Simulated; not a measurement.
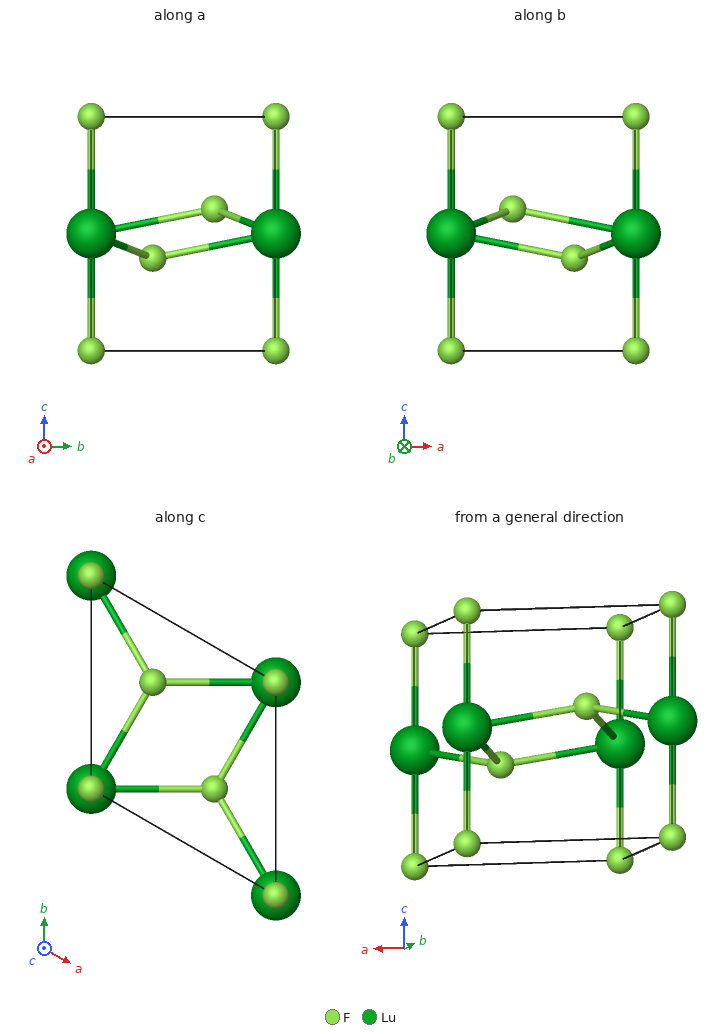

Shown here is a ball-and-stick view of the crystal, taken along the a axis, along the b axis, along the c axis and from a general direction. The conventional unit cell is drawn as a box.

Edges and angles: a = 3.92 Å, b = 3.92 Å, c = 4.31 Å, α = 90.00°, β = 90.00°, γ = 120.00°.

Contacts drawn as bonds: F–Lu up to 2.91 Å (cut-off distances).

**What ratio of elements does the structure have?**

LuF3. The cell holds 1 Lu, 3 F, counting shared atoms by their share.

**Give the space group.**

P-3m1 (No. 164), with F on 2d, F on 1a and Lu on 1b.

**Is the bonded network molecular, chain-like, layered or three-dimensional?**

The bonds build a three-dimensional framework.

It goes back to a structure listed in the Materials Project. Earlier steps of the study may have refined or changed the cell and positions. A calculation with the program used it as input.

Timing: the HSE06 single point behind this (4 atoms in its input) took 29 s of wall time on 4 threads of Arm Neoverse V1, with a peak memory of 1.6 GiB. The host was shared, so the time is rough. The program was a development build.
